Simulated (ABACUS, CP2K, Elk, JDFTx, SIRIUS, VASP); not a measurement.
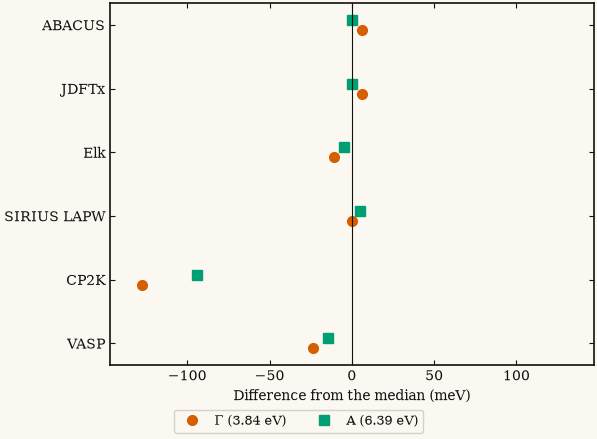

Lowest conduction level at each named k point, counted from the valence-band top at Γ, for wurtzite MgO, space group P6_3mc, 4 atoms in the cell, volume scaled by a factor 0.94; a = 3.240 Å, c = 4.881 Å (hexagonal axes). Six programs ran PBE (no spin polarisation, no spin-orbit coupling) on the same cell and 9×9×6 k mesh. The plot shows each result less the median of the plane-wave and all-electron runs, which the legend gives. The cell is at 12 GPa in ABACUS.

### How well do the programs agree?

The plane-wave and all-electron programs (ABACUS, SIRIUS LAPW, JDFTx, VASP and Elk) agree within 30 meV at these points; their potentials differ as well, also in the shells treated as valence. CP2K departs by up to −128 meV (at Γ). At a point that isn't plotted the departure is larger: +1257 meV for CP2K at K.

```
    program          kind  valence electrons  Γ (eV)  A (eV)
       VASP   plane waves                 16   3.812   6.379
       CP2K   local basis                 32   3.708   6.300
SIRIUS LAPW  all-electron                  –   3.836   6.399
        Elk  all-electron                  –   3.825   6.389
      JDFTx   plane waves                 32   3.842   6.394
     ABACUS   plane waves                 32   3.842   6.394
```

Settings. VASP PAW PBE potentials, release 64 (Mg, O), 520 eV cutoff, Fermi-Dirac smearing of 0.05 eV (VASP). POTENTIAL_UZH Mg GTH-PBE-q10, O GTH-PBE-q6; TZVP-MOLOPT-PBE-GTH basis, Fermi-Dirac smearing of 0.05 eV (CP2K 2026.2). all-electron FP-LAPW, Fermi-Dirac smearing of 0.05 eV (SIRIUS 7.12.0). all-electron APW+lo, Fermi-Dirac smearing of 0.05 eV (Elk 11.2.3 (patched build)). PseudoDojo-SR-PBE-0.5-standard, 1143 eV cutoff, Fermi-Dirac smearing of 0.05 eV (JDFTx). PseudoDojo NC SR 0.4.1 PBE standard, 1143 eV cutoff, Fermi-Dirac smearing of 0.05 eV (ABACUS 3.10.1).

LDA, GGA and most meta-GGA functionals understate gaps. The usual form of MgO is rocksalt. CP2K: the basis of atomic orbitals isn't converged, which shifts gaps and empty levels.

Wall-clock times with 4 atoms in the input: PBE single point in CP2K, 2 min on one thread. The hosts were shared, so the times are rough.
